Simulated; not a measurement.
# Run report: Al$_{9}$O, geometry relaxation (part 1 of 2)

System: Al$_{9}$O (slab, 10 atoms in the cell).
Method: DFT PBE, scalar-relativistic, plane waves, PAW, PAW set soft_1, no spin polarisation.

The structure derives from a Materials Project entry. The input holds or restrains some coordinates.

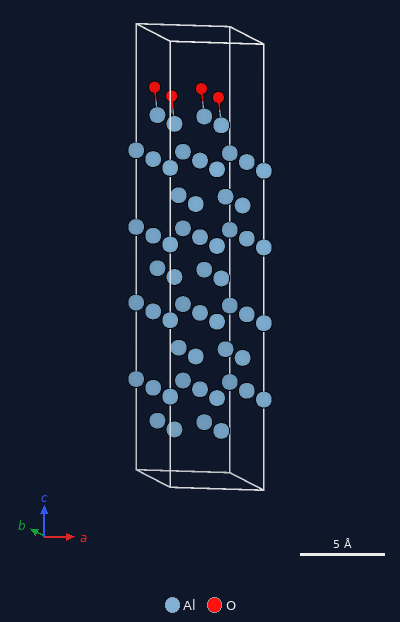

*The structure as given in the input (ball-and-stick view of the 2 × 2 repeat of the cell, with the vacuum cut short, seen slightly off an axis). An atom can appear more than once, as a periodic image.*

Input file:
```yaml
crystal:
  lattice:
    - [2.8535431555, 0.0, 0.0]
    - [-1.4267715777, 2.4712408634, 0.0]
    - [0.0, 0.0, 34.2605579378]
  atoms:
    - { symbol: Al, position: [0.3333333333, 0.6666666667, 0.116752331] }
    - { symbol: Al, position: [0.0, 0.0, 0.1852090283] }
    - { symbol: Al, position: [0.6666666667, 0.3333333333, 0.2536657256] }
    - { symbol: Al, position: [0.0, 0.0, 0.3221224229] }
    - { symbol: Al, position: [0.3333333333, 0.6666666667, 0.3899858424] }
    - { symbol: Al, position: [0.0, 0.0, 0.457816857] }
    - { symbol: Al, position: [0.6666666667, 0.3333333333, 0.5268325032] }
    - { symbol: Al, position: [0.0, 0.0, 0.5950901729] }
    - { symbol: Al, position: [0.3333333333, 0.6666666667, 0.6643370484] }
    - { symbol: O, position: [0.3333333333, 0.8333333333, 0.7117216462] }
basis:
  ecutwfc: 420
kpoints:
  mp_grid: { grid: [9, 9, 1] }
hamiltonian:
  xc: pbe
  pseudopotentials: { kind: paw, paw: { folder: soft_1 } }
scf:
  occupations: { method: gaussian, width: 0.1 }
output:
  forces: true
  eigenvalues: true
relax:
  adjacent_minimum: "off"
  f_tol: 0.025
  max_steps: 16
  constraints: [{ sites: [0, 1, 2, 3, 4, 5, 6, 7, 8] }, { sites: [9], fix: xy }]
efield:
  axis: 3
  dipole_correction: true
  ramp_width: 0.04
```

Machine: 1 thread of Intel Xeon (Sapphire Rapids), 16 GiB of memory available, shared host.

Command:
```bash
dft run input.yaml --threads 1 --pin off --max-ram 3072MiB --backend cpu --events-out ev --progress --plain --runs-dir out
```

What the program printed:
```
Engine: dft, x86_64-unknown-linux-gnu
Pseudopotentials: kind: paw
Pseudopotential: Al, paw, valence charge 3, recommended cutoff 420 eV (normal), [file]
Pseudopotential: O, paw, valence charge 6, recommended cutoff 420 eV (normal), [file]
Functional definition: PBE
  parameter kappa = 0.804
  parameter beta = 0.06672455060314922
  exchange = pbe_x(kappa = kappa, mu = beta*pi^2/3)
  correlation = pbe_c(beta = beta)
Crystal: 10 atoms, lattice volume = 241.598 Å³
Basis set: ecut = 420 eV, 4735 PW (Γ), exchange–correlation on 40×40×480 points (8 copies of the dense FFT grid, shifted against one another)
Bands: 27, of which v1, the nominal top of the filled ones, is band 17 counted from 1 (16 counted from 0)
Symmetry: 1 space group operations
Space group: P1 (ITA 1), of the structure as read, at distance tolerance 6.2e-5 Å
k-points: 41 of 81 (time reversal used)
Non-local potential: Al, projectors of the file, l = 0: 2, l = 1: 2, l = 2: 1
Non-local potential: O, projectors of the file, l = 0: 2, l = 1: 2, l = 2: 1
PAW form: soft (Blöchl's): semilocal exchange-correlation on the pseudo side does not see the compensation charge
PAW one-centre angular grid: Al, 110 points (default); XC on 64 Gauss nodes
PAW one-centre angular grid: O, 110 points (default); XC on 64 Gauss nodes
Initial density: superposition of atomic densities (neutral atoms: chi_scale 0, normalization atom)
Initial wavefunctions: pseudopotential atomic-orbital guess
Functional: x = pbe(κ = 0.804, μ = 0.2195149727645171), c = pbe(β = 0.06672455060314922)
SCF iter   1: F=—  HF=-5406.184892 eV  |F-HF|=—  |Δ(HF+E_count)|=         —  Δρ=6.54e-2  dr2=6.55e1  ethr=3.10e-3  p=-0.000 e·Å  D=-1.22e-7 V/Å  ΔV_dip=0.00 eV  dr2_dipole=8.87e1  V_vac-E_F(+/−)=7.06/7.06 eV  ⟨swp⟩=9.7  Hψ=7479  notcnv=0  defer=7
efield: sawtooth ramp at fractional position 0.8942 (placed from the atoms, in the widest stretch of the axis that holds none; the zero of the levels goes with the place), width 0.0400; the density the first Hamiltonian is built on has a dipole p = -0.000 e·Å; the dipole correction subtracts the counter field D = -1.22e-7 V/Å, which shifts the + side's vacuum level by +0.00 eV against the − side's; the planar-averaged density in the ramp window peaks in size at 1.5e-6 e/Å³
preconditioner: auto → LDOS  [metal: Δε(μ)=0.026 eV  Ē_g=7.485 eV  σ=0.100 eV  W_gap=0.14  n_scr=20 (ndim 8)  ℏωp=13.3 eV  f_vac=0.290  D(μ)=3.71/eV (n_scr^D=18)  β→1.0]
SCF iter   2: F=—  HF=-5436.763399 eV  |F-HF|=—  |Δ(HF+E_count)|=    3.06e1  Δρ=2.08e-1  dr2=1.39e3  ethr=3.10e-3  p=-0.579 e·Å  D=-4.34e-1 V/Å  ΔV_dip=14.86 eV  dr2_dipole=1.40e3  V_vac-E_F(+/−)=16.64/1.78 eV  ⟨swp⟩=6.2  Hψ=4489  notcnv=0  defer=172  recentre
SCF iter   3: F=—  HF=-5404.929846 eV  |F-HF|=—  |Δ(HF+E_count)|=    3.18e1  Δρ=4.82e-2  dr2=5.74e1  ethr=3.10e-3  p=-0.005 e·Å  D=-3.54e-3 V/Å  ΔV_dip=0.12 eV  dr2_dipole=7.55e1  V_vac-E_F(+/−)=6.56/6.44 eV  ⟨swp⟩=3.7  Hψ=3317  notcnv=0  defer=176
SCF iter   4: F=—  HF=-5402.585870 eV  |F-HF|=—  |Δ(HF+E_count)|=    2.34e0  Δρ=2.50e-2  dr2=2.58e1  ethr=3.10e-3  p=-0.124 e·Å  D=-9.29e-2 V/Å  ΔV_dip=3.18 eV  dr2_dipole=3.20e1  V_vac-E_F(+/−)=8.48/5.29 eV  ⟨swp⟩=2.6  Hψ=2354  notcnv=0  defer=142
SCF iter   5: F=—  HF=-5404.880806 eV  |F-HF|=—  |Δ(HF+E_count)|=    2.29e0  Δρ=9.89e-2  dr2=2.94e2  ethr=3.10e-3  p=-0.298 e·Å  D=-2.23e-1 V/Å  ΔV_dip=7.65 eV  dr2_dipole=2.76e2  V_vac-E_F(+/−)=11.11/3.47 eV  ⟨swp⟩=2.5  Hψ=1740  notcnv=0  defer=187  recentre
SCF iter   6: F=—  HF=-5403.194319 eV  |F-HF|=—  |Δ(HF+E_count)|=    1.69e0  Δρ=3.75e-2  dr2=3.55e1  ethr=3.10e-3  p=-0.101 e·Å  D=-7.58e-2 V/Å  ΔV_dip=2.60 eV  dr2_dipole=3.96e1  V_vac-E_F(+/−)=7.77/5.18 eV  ⟨swp⟩=2.3  Hψ=2330  notcnv=0  defer=143
SCF iter   7: F=—  HF=-5402.133057 eV  |F-HF|=—  |Δ(HF+E_count)|=    1.06e0  Δρ=2.37e-2  dr2=1.94e1  ethr=3.10e-3  p=-0.240 e·Å  D=-1.80e-1 V/Å  ΔV_dip=6.16 eV  dr2_dipole=2.23e1  V_vac-E_F(+/−)=9.99/3.84 eV  ⟨swp⟩=2.3  Hψ=1739  notcnv=0  defer=169
SCF iter   8: F=—  HF=-5402.076847 eV  |F-HF|=—  |Δ(HF+E_count)|=   5.62e-2  Δρ=1.59e-2  dr2=8.57e0  ethr=3.10e-3  p=-0.234 e·Å  D=-1.75e-1 V/Å  ΔV_dip=6.00 eV  dr2_dipole=9.97e0  V_vac-E_F(+/−)=9.93/3.93 eV  ⟨swp⟩=1.2  Hψ=1406  notcnv=0  defer=149
SCF iter   9: F=—  HF=-5402.043861 eV  |F-HF|=—  |Δ(HF+E_count)|=   3.30e-2  Δρ=1.30e-2  dr2=3.30e0  ethr=3.10e-3  p=-0.215 e·Å  D=-1.61e-1 V/Å  ΔV_dip=5.52 eV  dr2_dipole=3.41e0  V_vac-E_F(+/−)=9.64/4.13 eV  ⟨swp⟩=1.1  Hψ=987  notcnv=0  defer=149
SCF iter  10: F=—  HF=-5402.034743 eV  |F-HF|=—  |Δ(HF+E_count)|=   9.12e-3  Δρ=9.81e-3  dr2=2.12e0  ethr=3.10e-3  p=-0.213 e·Å  D=-1.59e-1 V/Å  ΔV_dip=5.46 eV  dr2_dipole=2.15e0  V_vac-E_F(+/−)=9.58/4.12 eV  ⟨swp⟩=1.4  Hψ=1510  notcnv=0  defer=146
SCF iter  11: F=—  HF=-5402.020918 eV  |F-HF|=—  |Δ(HF+E_count)|=   1.38e-2  Δρ=1.66e-3  dr2=1.00e-1  ethr=3.10e-3  p=-0.219 e·Å  D=-1.64e-1 V/Å  ΔV_dip=5.61 eV  dr2_dipole=1.30e-1  V_vac-E_F(+/−)=9.66/4.05 eV  ⟨swp⟩=1.3  Hψ=1031  notcnv=0  defer=146
SCF iter  12: F=—  HF=-5402.018545 eV  |F-HF|=—  |Δ(HF+E_count)|=   2.37e-3  Δρ=2.68e-3  dr2=1.98e-1  ethr=3.04e-4  p=-0.219 e·Å  D=-1.64e-1 V/Å  ΔV_dip=5.62 eV  dr2_dipole=2.31e-1  V_vac-E_F(+/−)=9.66/4.03 eV  ⟨swp⟩=1.4  Hψ=1442  notcnv=0  defer=153
SCF iter  13: F=—  HF=-5402.017428 eV  |F-HF|=—  |Δ(HF+E_count)|=   1.12e-3  Δρ=1.27e-3  dr2=4.16e-2  ethr=3.04e-4  p=-0.218 e·Å  D=-1.63e-1 V/Å  ΔV_dip=5.59 eV  dr2_dipole=4.69e-2  V_vac-E_F(+/−)=9.63/4.04 eV  ⟨swp⟩=1.0  Hψ=931  notcnv=0  defer=153
SCF iter  14: F=—  HF=-5402.017162 eV  |F-HF|=—  |Δ(HF+E_count)|=   2.66e-4  Δρ=3.39e-4  dr2=3.06e-3  ethr=1.26e-4  p=-0.217 e·Å  D=-1.63e-1 V/Å  ΔV_dip=5.58 eV  dr2_dipole=3.47e-3  V_vac-E_F(+/−)=9.61/4.04 eV  ⟨swp⟩=1.0  Hψ=941  notcnv=0  defer=153
SCF iter  15: F=—  HF=-5402.017196 eV  |F-HF|=—  |Δ(HF+E_count)|=   3.44e-5  Δρ=3.63e-5  dr2=1.28e-5  ethr=4.73e-8  p=-0.217 e·Å  D=-1.63e-1 V/Å  ΔV_dip=5.57 eV  dr2_dipole=3.64e-6  V_vac-E_F(+/−)=9.61/4.04 eV  ⟨swp⟩=19.0  Hψ=8893  notcnv=0
SCF iter  16: F=-5402.017190 eV  HF=-5402.017195 eV  |F-HF|=5.48e-6  |Δ(HF+E_count)|=   8.36e-7  Δρ=7.92e-6  dr2=2.59e-6  ethr=3.88e-8  p=-0.217 e·Å  D=-1.63e-1 V/Å  ΔV_dip=5.57 eV  dr2_dipole=3.32e-6  V_vac-E_F(+/−)=9.61/4.04 eV  ⟨swp⟩=6.2  Hψ=4575  notcnv=0
SCF 1 converged in 16 iterations: F = -5402.017190 eV  dr2 = 2.59e-6
  greatest PAW one-centre occupation: 0.886 electrons in one spin orbital (limit 2), on the O atom at site 9 (counted from 0), in its partial waves of l = 0
relax step   1: F+E_penalty+E_count = -5402.01719000 eV  Δ(F+E_penalty+E_count) = +0.000e0 eV  max|allowed force component| = 6.686e-1 eV/Å  Δτ_max = 0.0000 Å  (16 SCF iters, dr2 threshold 1.56e-5 eV, accepted)
Initial density: handed on by an earlier stage of this run
Initial wavefunctions: those handed on with the density
iter 1 solved again at ethr=1.40e-3 eV; its pass at ethr=3.10e-3 eV (dr2=4.62e-1 eV) is discarded
SCF iter   1: F=—  HF=-5402.026302 eV  |F-HF|=—  |Δ(HF+E_count)|=         —  Δρ=4.32e-3  dr2=4.61e-1  ethr=1.40e-3  p=-0.217 e·Å  D=-1.63e-1 V/Å  ΔV_dip=5.57 eV  dr2_dipole=4.82e-1  V_vac-E_F(+/−)=9.62/4.05 eV  ⟨swp⟩=1.0  Hψ=3198  notcnv=0  defer=1
efield: sawtooth ramp at fractional position 0.8942 (handed on by an earlier solve), width 0.0400; the density the first Hamiltonian is built on has a dipole p = -0.217 e·Å; the dipole correction subtracts the counter field D = -1.63e-1 V/Å, which shifts the + side's vacuum level by +5.57 eV against the − side's; the planar-averaged density in the ramp window peaks in size at 4.0e-6 e/Å³
preconditioner: auto → LDOS  [metal: Δε(μ)=0.008 eV  Ē_g=6.789 eV  σ=0.100 eV  W_gap=0.05  n_scr=20 (ndim 8)  ℏωp=13.3 eV  f_vac=0.299  D(μ)=6.83/eV (n_scr^D=24)  β→1.0]
SCF iter   2: F=—  HF=-5402.022360 eV  |F-HF|=—  |Δ(HF+E_count)|=   3.94e-3  Δρ=6.02e-4  dr2=1.78e-3  ethr=1.40e-3  p=-0.218 e·Å  D=-1.63e-1 V/Å  ΔV_dip=5.60 eV  dr2_dipole=3.55e-5  V_vac-E_F(+/−)=9.63/4.03 eV  ⟨swp⟩=1.2  Hψ=943  notcnv=0  defer=1
SCF iter   3: F=—  HF=-5402.023382 eV  |F-HF|=—  |Δ(HF+E_count)|=   1.02e-3  Δρ=2.85e-4  dr2=1.13e-3  ethr=5.40e-6  p=-0.218 e·Å  D=-1.63e-1 V/Å  ΔV_dip=5.59 eV  dr2_dipole=1.08e-3  V_vac-E_F(+/−)=9.63/4.03 eV  ⟨swp⟩=2.0  Hψ=1611  notcnv=0  defer=8
SCF iter   4: F=—  HF=-5402.023371 eV  |F-HF|=—  |Δ(HF+E_count)|=   1.06e-5  Δρ=6.71e-5  dr2=6.01e-5  ethr=3.43e-6  p=-0.218 e·Å  D=-1.63e-1 V/Å  ΔV_dip=5.59 eV  dr2_dipole=6.40e-5  V_vac-E_F(+/−)=9.62/4.04 eV  ⟨swp⟩=1.2  Hψ=991  notcnv=0  defer=8
SCF iter   5: F=-5402.023373 eV  HF=-5402.023374 eV  |F-HF|=8.32e-7  |Δ(HF+E_count)|=   2.24e-6  Δρ=1.91e-5  dr2=7.75e-7  ethr=8.47e-8  p=-0.218 e·Å  D=-1.63e-1 V/Å  ΔV_dip=5.58 eV  dr2_dipole=5.83e-7  V_vac-E_F(+/−)=9.62/4.04 eV  ⟨swp⟩=12.2  Hψ=6514  notcnv=0
SCF 2 converged in 5 iterations: F = -5402.023373 eV  dr2 = 7.75e-7
relax step   2: F+E_penalty+E_count = -5402.02337268 eV  Δ(F+E_penalty+E_count) = -6.183e-3 eV  max|allowed force component| = 4.163e-1 eV/Å  Δτ_max = 0.0114 Å  (5 SCF iters, dr2 threshold 2.79e-5 eV, accepted)
SCF iter   1: F=—  HF=-5402.035476 eV  |F-HF|=—  |Δ(HF+E_count)|=         —  Δρ=7.54e-3  dr2=1.38e0  ethr=3.10e-3  p=-0.218 e·Å  D=-1.63e-1 V/Å  ΔV_dip=5.58 eV  dr2_dipole=1.44e0  V_vac-E_F(+/−)=9.65/4.06 eV  ⟨swp⟩=1.0  Hψ=1763  notcnv=0  defer=1
efield: sawtooth ramp at fractional position 0.8942 (handed on by an earlier solve), width 0.0400; the density the first Hamiltonian is built on has a dipole p = -0.218 e·Å; the dipole correction subtracts the counter field D = -1.63e-1 V/Å, which shifts the + side's vacuum level by +5.58 eV against the − side's; the planar-averaged density in the ramp window peaks in size at 4.0e-6 e/Å³
preconditioner: auto → LDOS  [metal: Δε(μ)=0.012 eV  Ē_g=6.800 eV  σ=0.100 eV  W_gap=0.07  n_scr=20 (ndim 8)  ℏωp=13.3 eV  f_vac=0.300  D(μ)=6.79/eV (n_scr^D=24)  β→1.0]
SCF iter   2: F=—  HF=-5402.024699 eV  |F-HF|=—  |Δ(HF+E_count)|=   1.08e-2  Δρ=1.40e-3  dr2=1.16e-2  ethr=3.10e-3  p=-0.219 e·Å  D=-1.64e-1 V/Å  ΔV_dip=5.61 eV  dr2_dipole=3.60e-3  V_vac-E_F(+/−)=9.64/4.03 eV  ⟨swp⟩=1.2  Hψ=1448  notcnv=0  defer=21
SCF iter   3: F=—  HF=-5402.027006 eV  |F-HF|=—  |Δ(HF+E_count)|=   2.31e-3  Δρ=4.80e-4  dr2=2.06e-3  ethr=3.50e-5  p=-0.220 e·Å  D=-1.64e-1 V/Å  ΔV_dip=5.63 eV  dr2_dipole=1.78e-3  V_vac-E_F(+/−)=9.67/4.03 eV  ⟨swp⟩=2.0  Hψ=1361  notcnv=0  defer=88
SCF iter   4: F=—  HF=-5402.027010 eV  |F-HF|=—  |Δ(HF+E_count)|=   3.13e-6  Δρ=1.62e-4  dr2=3.48e-4  ethr=6.24e-6  p=-0.219 e·Å  D=-1.64e-1 V/Å  ΔV_dip=5.62 eV  dr2_dipole=3.51e-4  V_vac-E_F(+/−)=9.65/4.04 eV  ⟨swp⟩=1.5  Hψ=1274  notcnv=0  defer=74
SCF iter   5: F=—  HF=-5402.027013 eV  |F-HF|=—  |Δ(HF+E_count)|=   3.33e-6  Δρ=4.77e-5  dr2=1.22e-5  ethr=1.05e-6  p=-0.219 e·Å  D=-1.64e-1 V/Å  ΔV_dip=5.61 eV  dr2_dipole=1.16e-5  V_vac-E_F(+/−)=9.65/4.04 eV  ⟨swp⟩=1.0  Hψ=933  notcnv=0  defer=74
SCF iter   6: F=-5402.027014 eV  HF=-5402.027015 eV  |F-HF|=1.63e-6  |Δ(HF+E_count)|=   2.39e-6  Δρ=1.54e-5  dr2=9.56e-7  ethr=3.28e-8  p=-0.218 e·Å  D=-1.64e-1 V/Å  ΔV_dip=5.61 eV  dr2_dipole=1.07e-6  V_vac-E_F(+/−)=9.64/4.04 eV  ⟨swp⟩=13.7  Hψ=6844  notcnv=0
SCF 3 converged in 6 iterations: F = -5402.027014 eV  dr2 = 9.56e-7
relax step   3: F+E_penalty+E_count = -5402.02701371 eV  Δ(F+E_penalty+E_count) = -3.641e-3 eV  max|allowed force component| = 2.795e-2 eV/Å  Δτ_max = 0.0184 Å  (6 SCF iters, dr2 threshold 1.08e-5 eV, accepted)
```
